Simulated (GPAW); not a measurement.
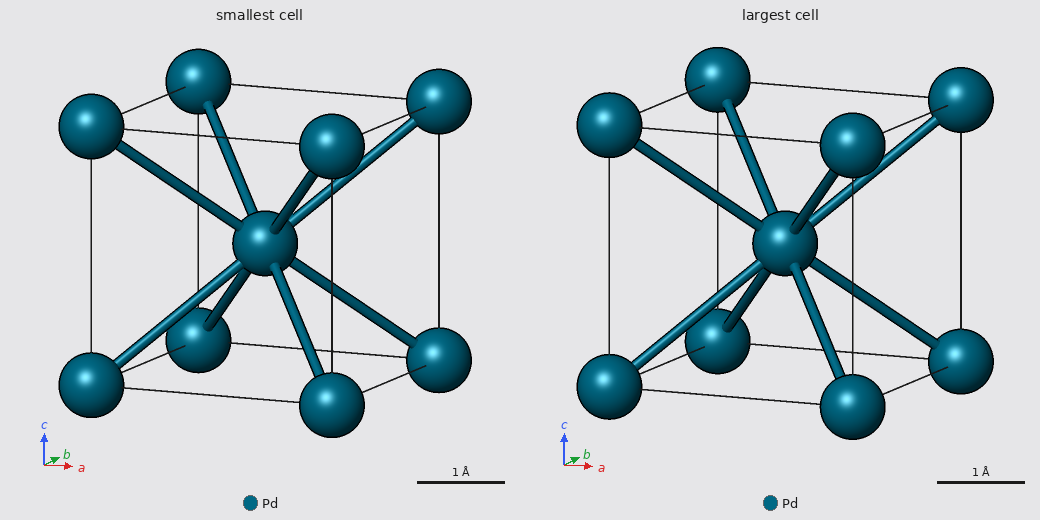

Pd, body-centred cubic (W type), space group Im-3m (No. 229), relaxed (cell and atoms, zero pressure) with five choices of dispersion term on top of PBEsol; the smallest and the largest of the relaxed conventional cells are drawn to one scale (sticks follow a distance rule). The start was a structure listed in the Materials Project. This isn't the form of Pd at room conditions, which is fcc.

Alike in all runs: GPAW 26.7.0; functional PBEsol; potentials PAW data sets generated in the run's folder for this functional; cutoff 600 eV; k mesh 12 × 12 × 12 on the run's cell of 1 atom; occupations fermi-dirac, width 0.05 eV; no spin polarisation; no spin-orbit coupling. All runs are metallic.

| level | volume (Å³/atom) | a (Å) |
| --- | --- | --- |
| D3 | 14.28 | 3.056 |
| D3(BJ)-ATM | 14.34 | 3.061 |
| D4 | ? | ? |
| D3(BJ) | 14.21 | 3.052 |
| none | 14.70 | 3.086 |

Q: Fill in the row of D4.

A: Volume 14.49 Å³/atom; a 3.072 Å. That is between D3(BJ)-ATM and none in volume.

Q: Order the levels by the relaxed volume, smallest first.

A: D3(BJ) (14.21 Å³/atom), D3 (14.28 Å³/atom), D3(BJ)-ATM (14.34 Å³/atom), D4 (14.49 Å³/atom), none (14.70 Å³/atom). Rows within a few tenths of a per cent can't be told apart.

Caveat: the grids may change between steps; pairwise dispersion terms can overbind metals strongly.

Time and hardware: 5 timed runs behind this took 24 to 28 s of wall time each (median 26 s), on one thread of Intel Xeon 6975P-C (Granite Rapids). Of these: PBEsol+D3(BJ) cell relaxation, 24 s; PBEsol cell relaxation, 26 s; PBEsol+D4 cell relaxation, 27 s; PBEsol+D3 cell relaxation, 28 s. This isn't a like-for-like benchmark. The hosts were shared with other jobs.
